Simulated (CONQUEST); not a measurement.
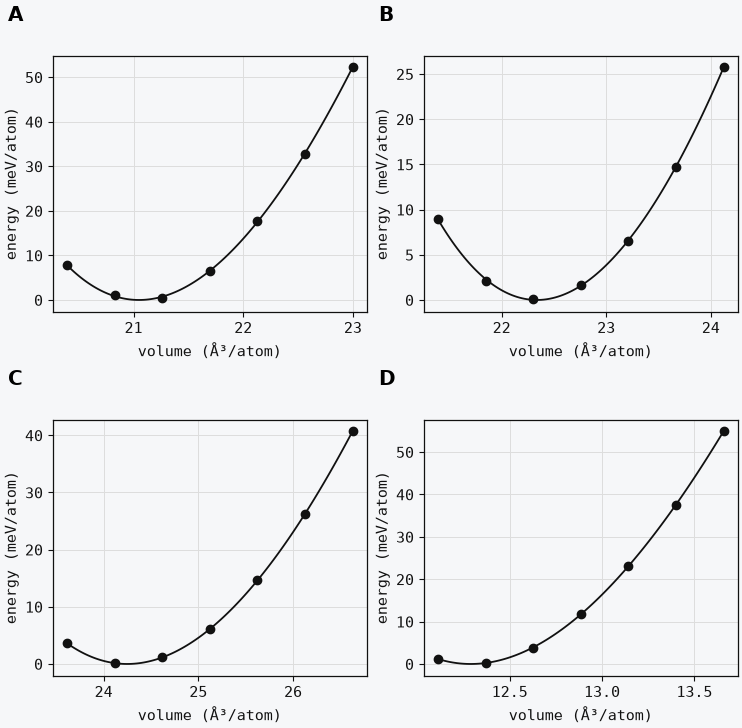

Each panel shows the energy against volume for one of these solids: CdS, P6_3mc (No. 186); Cu₂O, Pn-3m (No. 224); ZnSe, F-43m (No. 216); ZrSiTe, P4/nmm (No. 129).

Computed with CONQUEST 1.3: DFT in numerical atomic orbitals with pseudopotentials, no spin polarisation; energies at scaled volumes of the given cell, shape and fractions fixed, counted from the fit's minimum, third-order Birch-Murnaghan fit. Level: LDA.

> Match the panels to the solids.

A is ZrSiTe (energy from 0.54 meV/atom to 52.24 meV/atom, V0 21.05 Å³/atom, B0 114 GPa); B is ZnSe (energy from 0.11 meV/atom to 25.75 meV/atom, V0 22.34 Å³/atom, B0 66.1 GPa); C is CdS (energy from 0.11 meV/atom to 40.71 meV/atom, V0 24.25 Å³/atom, B0 66.6 GPa); D is Cu₂O (energy from 0.30 meV/atom to 54.90 meV/atom, V0 12.29 Å³/atom, B0 143 GPa).

For CdS, limits of the calculation: shape and atomic fractions are frozen while scaling, which makes layered, chain and framework solids too stiff.

For ZrSiTe, limits of the calculation: shape and atomic fractions are frozen while scaling, which makes layered, chain and framework solids too stiff.

Time and hardware: 4 timed runs behind this (LDA equation of state) took 4.7 to 12 min of wall time each, on one thread of Intel Xeon 6975P-C (Granite Rapids) or Intel Xeon Platinum 8488C (Sapphire Rapids). The hosts were shared with other jobs, which can slow a run.
